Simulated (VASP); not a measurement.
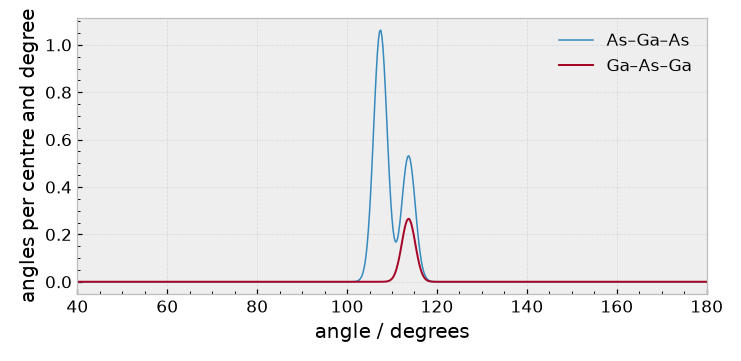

Bond-angle distributions computed from the structure of InGaAs₂; each angle is a Gaussian of σ = 1.5°. Bonds counted: As–Ga up to 2.94 Å. Basis of the simulation: a cell listed in the Materials Project, as set up for an electronic-structure calculation.

### Give the groups of angles for each curve.

As–Ga–As: 107° (4 per centre); 114° (2 per centre)
Ga–As–Ga: 114° (1 per centre)

### What coordination geometry do the angles point to, counting the bonds named above alone?

Ga has 4 As neighbours in a tetrahedral arrangement (distorted).

The structure has space group P-4m2 (No. 115); other forms of this composition would give other results.

The PBEsol single point behind this (4 atoms in its input) took 29 s on one MPI rank of Intel Xeon 6975P-C (Granite Rapids). The command was `mpirun -np 1 vasp_std > vasp.out`. The host was shared, so the time is rough.
